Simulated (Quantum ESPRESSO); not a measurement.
# Band-structure run of In₂O₃ (part 2 of 2)

Continued. System: In₂O₃ (R-3c, 10 atoms in the cell). Method: Kohn-Sham DFT of a periodic cell, r2SCAN, SG15 PBE 1.2, no spin polarisation (Quantum ESPRESSO 7.5); cutoff 1197.3 eV, 3×3×3 k-mesh, fermi-dirac of 0.05 eV. The structure derives from an entry of the Crystallography Open Database.

Geometry of the input (Å; fractional positions):
```
2.7435  1.5840  4.8367
-2.7435  1.5840  4.8367
0.0000  -3.1679  4.8367
In 0.8573  0.8573  0.8573
In 0.6427  0.6427  0.6427
In 0.1427  0.1427  0.1427
In 0.3573  0.3573  0.3573
O  0.0480  0.7500  0.4520
O  0.7500  0.4520  0.0480
O  0.4520  0.0480  0.7500
O  0.9520  0.2500  0.5480
O  0.2500  0.5480  0.9520
O  0.5480  0.9520  0.2500
```

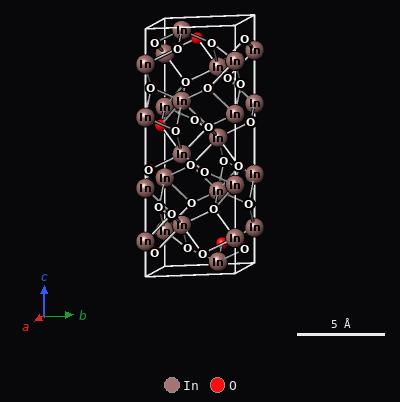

*The structure (ball-and-stick view of the cell 3 times as large as that of the calculation, set on its symmetry axes, seen slightly off an axis). An atom can appear more than once, as a periodic image.*

Output, continued
```
     iteration #  8     ecut=    88.00 Ry     beta= 0.50
     Davidson diagonalization with overlap
     ethr =  9.36E-07,  avg # of iterations =  2.2

     total energy              =    -607.12376120 Ry
     estimated scf accuracy    <       0.00000543 Ry

     iteration #  9     ecut=    88.00 Ry     beta= 0.50
     Davidson diagonalization with overlap
     ethr =  6.17E-09,  avg # of iterations =  4.0

     total energy              =    -607.12376370 Ry
     estimated scf accuracy    <       0.00000206 Ry

     iteration # 10     ecut=    88.00 Ry     beta= 0.50
     Davidson diagonalization with overlap
     ethr =  2.34E-09,  avg # of iterations =  1.0

     total energy              =    -607.12376369 Ry
     estimated scf accuracy    <       0.00000137 Ry

     iteration # 11     ecut=    88.00 Ry     beta= 0.50
     Davidson diagonalization with overlap
     ethr =  1.56E-09,  avg # of iterations =  1.0

     total energy              =    -607.12376370 Ry
     estimated scf accuracy    <       0.00000006 Ry

     iteration # 12     ecut=    88.00 Ry     beta= 0.50
     Davidson diagonalization with overlap
     ethr =  6.70E-11,  avg # of iterations =  1.0

     End of self-consistent calculation

          k = 0.0000 0.0000 0.0000 ( 11883 PWs)   bands (ev):

    -9.2265  -8.2984  -8.2984  -8.1366  -8.1366  -8.0621  -2.6963  -2.6963
    -2.5253  -2.5253  -2.4782  -2.3618  -2.3411  -2.3411  -2.2846  -2.2846
    -2.2226  -2.2226  -2.1474  -2.0999  -2.0999  -2.0877  -1.8791  -1.8791
    -1.2219  -1.2219   3.7684   4.1532   5.4538   5.4538   6.2060   6.4001
     6.8943   6.8943   6.9978   8.7730   8.7730   9.0666   9.1723   9.1724
     9.3035   9.3035   9.5606   9.5606  10.9649  15.5350  16.0264  17.2788
    19.2676  19.4148  19.4148  19.6962  20.1907  20.1907  20.6995  21.1995
    21.1995

          k =-0.0000-0.2970 0.0973 ( 11884 PWs)   bands (ev):

    -8.9465  -8.4032  -8.2723  -8.2514  -8.1886  -8.1289  -2.6361  -2.5936
    -2.5323  -2.5049  -2.4564  -2.4159  -2.3599  -2.3461  -2.3013  -2.2920
    -2.2419  -2.2248  -2.1684  -2.1058  -2.0929  -1.9751  -1.8813  -1.8168
    -1.5544  -1.3840   4.1627   4.3732   4.6534   5.8852   6.4167   6.7987
     7.0334   7.4329   7.8419   8.0178   8.2613   8.3415   8.9175   8.9295
     8.9410   9.0358   9.4325   9.5702  13.3657  15.6930  15.8984  16.2420
    17.9841  18.5385  19.5251  20.2816  20.4305  20.6012  20.9791  21.5731
    22.0903

          k =-0.2572 0.1485 0.0973 ( 11884 PWs)   bands (ev):

    -8.9465  -8.4032  -8.2723  -8.2515  -8.1886  -8.1289  -2.6361  -2.5936
    -2.5323  -2.5049  -2.4564  -2.4159  -2.3599  -2.3461  -2.3013  -2.2920
    -2.2419  -2.2248  -2.1684  -2.1058  -2.0929  -1.9751  -1.8813  -1.8168
    -1.5544  -1.3840   4.1627   4.3732   4.6534   5.8852   6.4167   6.7987
     7.0334   7.4329   7.8419   8.0178   8.2613   8.3415   8.9175   8.9295
     8.9410   9.0358   9.4325   9.5702  13.3657  15.6930  15.8984  16.2420
    17.9841  18.5385  19.5251  20.2816  20.4305  20.6012  20.9791  21.5731
    22.0903

          k =-0.2572-0.1485 0.1945 ( 11857 PWs)   bands (ev):

    -8.9142  -8.4144  -8.3008  -8.2461  -8.1885  -8.1074  -2.6692  -2.5648
    -2.5602  -2.5044  -2.5044  -2.4283  -2.4269  -2.4025  -2.3299  -2.2301
    -2.2211  -2.2078  -2.1423  -2.1192  -2.1070  -2.0112  -1.9516  -1.7977
    -1.6645  -1.1443   4.1724   4.6382   5.2362   6.0700   6.2853   6.6209
     6.7332   7.2414   7.4401   7.7517   8.3344   8.4410   8.7762   9.0518
     9.0540   9.0987   9.3093   9.5276  13.7843  15.7842  16.1614  16.7031
    17.9331  17.9569  18.7937  20.5198  20.5504  21.0545  21.0969  21.2362
    21.9329

          k =-0.2572 0.4454-0.0000 ( 11852 PWs)   bands (ev):

    -8.6469  -8.6282  -8.3296  -8.2229  -8.2202  -8.1302  -2.6232  -2.6136
    -2.5258  -2.5063  -2.4987  -2.4462  -2.4252  -2.4153  -2.2894  -2.2693
    -2.2541  -2.2067  -2.0966  -2.0588  -2.0562  -2.0516  -2.0207  -1.7715
    -1.5696  -1.4067   4.6952   4.8175   5.1317   5.1837   6.4692   6.6111
     6.8143   7.4391   7.5761   7.7811   8.0481   8.3830   8.8321   8.9781
     9.0716   9.3074   9.4282   9.4919  15.0615  15.4040  15.4336  16.0160
    17.6062  18.3554  19.0530  19.9618  20.4641  20.9190  21.0388  21.1964
    22.6315

          k = 0.2572 0.1485 0.0973 ( 11884 PWs)   bands (ev):

    -8.9465  -8.4032  -8.2722  -8.2515  -8.1886  -8.1289  -2.6361  -2.5936
    -2.5323  -2.5049  -2.4564  -2.4159  -2.3599  -2.3461  -2.3013  -2.2920
    -2.2419  -2.2248  -2.1684  -2.1058  -2.0929  -1.9751  -1.8813  -1.8168
    -1.5544  -1.3840   4.1627   4.3732   4.6534   5.8852   6.4167   6.7987
     7.0334   7.4329   7.8419   8.0178   8.2613   8.3415   8.9175   8.9295
     8.9410   9.0358   9.4325   9.5702  13.3657  15.6930  15.8984  16.2420
    17.9841  18.5385  19.5251  20.2816  20.4305  20.6012  20.9791  21.5731
    22.0903

          k = 0.2572-0.1485 0.1945 ( 11857 PWs)   bands (ev):

    -8.9142  -8.4144  -8.3008  -8.2460  -8.1885  -8.1074  -2.6692  -2.5648
    -2.5602  -2.5044  -2.5044  -2.4283  -2.4269  -2.4025  -2.3299  -2.2301
    -2.2211  -2.2078  -2.1423  -2.1192  -2.1070  -2.0112  -1.9516  -1.7977
    -1.6645  -1.1443   4.1724   4.6382   5.2362   6.0700   6.2853   6.6210
     6.7332   7.2414   7.4401   7.7517   8.3344   8.4410   8.7762   9.0518
     9.0540   9.0987   9.3093   9.5276  13.7843  15.7842  16.1614  16.7031
    17.9331  17.9569  18.7937  20.5198  20.5504  21.0545  21.0969  21.2362
    21.9330

          k = 0.2572 0.4454-0.0000 ( 11852 PWs)   bands (ev):

    -8.6469  -8.6282  -8.3296  -8.2229  -8.2202  -8.1302  -2.6232  -2.6136
    -2.5258  -2.5063  -2.4987  -2.4462  -2.4252  -2.4153  -2.2894  -2.2693
    -2.2541  -2.2067  -2.0966  -2.0588  -2.0562  -2.0516  -2.0207  -1.7715
    -1.5696  -1.4067   4.6952   4.8175   5.1317   5.1837   6.4693   6.6111
     6.8143   7.4391   7.5761   7.7811   8.0481   8.3830   8.8321   8.9781
     9.0716   9.3074   9.4282   9.4919  15.0615  15.4040  15.4336  16.0160
    17.6062  18.3554  19.0530  19.9618  20.4641  20.9190  21.0388  21.1964
    22.6314

          k =-0.0000 0.2970 0.1945 ( 11857 PWs)   bands (ev):

    -8.9142  -8.4144  -8.3008  -8.2460  -8.1885  -8.1074  -2.6692  -2.5648
    -2.5602  -2.5044  -2.5044  -2.4283  -2.4269  -2.4025  -2.3299  -2.2301
    -2.2211  -2.2078  -2.1423  -2.1192  -2.1070  -2.0112  -1.9516  -1.7977
    -1.6645  -1.1443   4.1724   4.6382   5.2362   6.0700   6.2853   6.6210
     6.7332   7.2414   7.4401   7.7517   8.3344   8.4410   8.7762   9.0518
     9.0540   9.0987   9.3093   9.5276  13.7843  15.7842  16.1614  16.7031
    17.9331  17.9569  18.7937  20.5198  20.5504  21.0545  21.0969  21.2362
    21.9329

          k =-0.0000-0.0000 0.2918 ( 11853 PWs)   bands (ev):

    -8.9617  -8.3826  -8.2588  -8.2588  -8.1779  -8.1778  -2.6354  -2.6354
    -2.5246  -2.5161  -2.5027  -2.5027  -2.3855  -2.3855  -2.3256  -2.3256
    -2.1637  -2.1637  -2.0932  -2.0932  -2.0421  -1.9996  -1.7837  -1.7837
    -1.4579  -1.4579   4.0293   4.9321   4.9939   5.9979   5.9979   6.8365
     7.1811   7.1811   7.2715   7.5982   7.9988   7.9988   8.9915   8.9915
     9.3073   9.3073   9.4825   9.4825  13.0520  15.0876  16.4705  17.3272
    18.3708  18.8848  19.8592  19.8592  20.1605  20.1605  21.5366  21.5367
    21.6596

          k =-0.0000 0.5939 0.0973 ( 11865 PWs)   bands (ev):

    -8.6607  -8.6263  -8.3178  -8.2268  -8.2211  -8.1384  -2.6370  -2.5663
    -2.5510  -2.4797  -2.4785  -2.4617  -2.4074  -2.3886  -2.3871  -2.2534
    -2.2008  -2.1786  -2.1767  -2.1064  -2.0590  -2.0378  -2.0224  -1.9471
    -1.4141  -1.2732   4.4638   4.8942   5.1993   5.5444   6.4081   6.4678
     6.9380   7.4269   7.7031   7.8424   8.0637   8.2870   8.6211   8.6999
     9.0835   9.1386   9.2781   9.4638  14.9433  15.3827  15.9999  16.4778
    17.2820  18.6263  19.2774  19.4337  20.7062  20.8570  21.7340  21.8116
    22.2187

          k = 0.5144-0.0000-0.0000 ( 11852 PWs)   bands (ev):

    -8.6469  -8.6282  -8.3296  -8.2229  -8.2202  -8.1302  -2.6232  -2.6136
    -2.5258  -2.5063  -2.4987  -2.4462  -2.4252  -2.4153  -2.2894  -2.2693
    -2.2541  -2.2067  -2.0966  -2.0588  -2.0562  -2.0516  -2.0207  -1.7715
    -1.5696  -1.4067   4.6951   4.8175   5.1317   5.1837   6.4693   6.6111
     6.8143   7.4391   7.5761   7.7811   8.0481   8.3830   8.8321   8.9781
     9.0716   9.3074   9.4282   9.4919  15.0615  15.4040  15.4336  16.0160
    17.6062  18.3554  19.0530  19.9618  20.4641  20.9190  21.0388  21.1964
    22.6315

          k = 0.5144-0.2970 0.0973 ( 11865 PWs)   bands (ev):

    -8.6607  -8.6263  -8.3178  -8.2268  -8.2211  -8.1384  -2.6370  -2.5663
    -2.5510  -2.4797  -2.4785  -2.4617  -2.4074  -2.3886  -2.3871  -2.2534
    -2.2008  -2.1786  -2.1767  -2.1064  -2.0590  -2.0378  -2.0224  -1.9471
    -1.4141  -1.2732   4.4638   4.8942   5.1993   5.5444   6.4081   6.4678
     6.9380   7.4268   7.7031   7.8424   8.0637   8.2870   8.6211   8.6999
     9.0835   9.1386   9.2781   9.4638  14.9433  15.3827  15.9999  16.4778
    17.2820  18.6263  19.2774  19.4337  20.7062  20.8570  21.7341  21.8116
    22.2188

          k = 0.5144 0.2970-0.0973 ( 11865 PWs)   bands (ev):

    -8.6607  -8.6263  -8.3178  -8.2267  -8.2212  -8.1384  -2.6370  -2.5663
    -2.5510  -2.4797  -2.4785  -2.4617  -2.4074  -2.3886  -2.3871  -2.2534
    -2.2008  -2.1786  -2.1767  -2.1064  -2.0590  -2.0378  -2.0224  -1.9471
    -1.4141  -1.2732   4.4638   4.8942   5.1993   5.5444   6.4081   6.4678
     6.9380   7.4268   7.7031   7.8424   8.0637   8.2870   8.6211   8.6999
     9.0835   9.1386   9.2781   9.4638  14.9433  15.3827  15.9999  16.4778
    17.2820  18.6263  19.2774  19.4337  20.7062  20.8570  21.7340  21.8116
    22.2188

     the Fermi energy is    10.3330 ev

!    total energy              =    -607.12376370 Ry
     estimated scf accuracy    <          5.4E-09 Ry
     smearing contrib. (-TS)   =      -0.00000003 Ry
     internal energy E=F+TS    =    -607.12376367 Ry

     The total energy is F=E-TS. E is the sum of the following terms:
     one-electron contribution =    -114.57698457 Ry
     hartree contribution      =     125.79752036 Ry
     xc contribution           =     -95.68740104 Ry
     ewald contribution        =    -522.65689842 Ry

     convergence has been achieved in  12 iterations

     Forces acting on atoms (cartesian axes, Ry/au):

     atom    1 type  1   force =     0.00002691   -0.00001385    0.00027893
     atom    2 type  1   force =    -0.00000122   -0.00002511   -0.00027788
     atom    3 type  1   force =    -0.00001584    0.00002078   -0.00024447
     atom    4 type  1   force =    -0.00000943    0.00002289    0.00024472
     atom    5 type  2   force =    -0.00201814   -0.00349990   -0.00000095
     atom    6 type  2   force =    -0.00202029    0.00349786   -0.00000007
     atom    7 type  2   force =     0.00403936   -0.00000228   -0.00000005
     atom    8 type  2   force =     0.00201980    0.00349935    0.00000023
     atom    9 type  2   force =     0.00202002   -0.00349957    0.00000023
     atom   10 type  2   force =    -0.00404117   -0.00000017   -0.00000068

     Total force =     0.009910     Total SCF correction =     0.000056

     Computing stress (Cartesian axis) and pressure

          total   stress  (Ry/bohr**3)                   (kbar)     P=       12.03
   0.00009296   0.00000000   0.00000001           13.67        0.00        0.00
   0.00000000   0.00009295   0.00000001            0.00       13.67        0.00
   0.00000001   0.00000001   0.00005944            0.00        0.00        8.74

=------------------------------------------------------------------------------=
   JOB DONE.
=------------------------------------------------------------------------------=
```

Results in brief

```json
{"quantity": "outcome", "value": "converged"}
{"quantity": "space group (tolerance 0.01 Å)", "value": "R-3c (167)"}
{"quantity": "electrons treated", "value": "88"}
{"quantity": "free energy", "value": "−8260.3396 eV"}
{"quantity": "Fermi energy", "value": "10.333 eV"}
{"quantity": "gap on the k-point mesh", "value": "1.39 eV"}
{"quantity": "gap on the band path", "value": "1.39 eV"}
{"quantity": "pressure", "value": "1.20 GPa"}
{"quantity": "largest force (length of the vector)", "value": "0.104 eV/Å"}
{"quantity": "hardware", "value": "2 threads of Intel Xeon (Granite Rapids), 192 GiB of memory available, shared host"}
{"quantity": "wall time", "value": "27 min (CPU time 54 min)"}
{"quantity": "peak memory", "value": "0.84 GiB"}
```

Further notes kept with the run: potentials made for another functional. Points of doubt noted for this run: coarse mesh; potentials made for another functional.
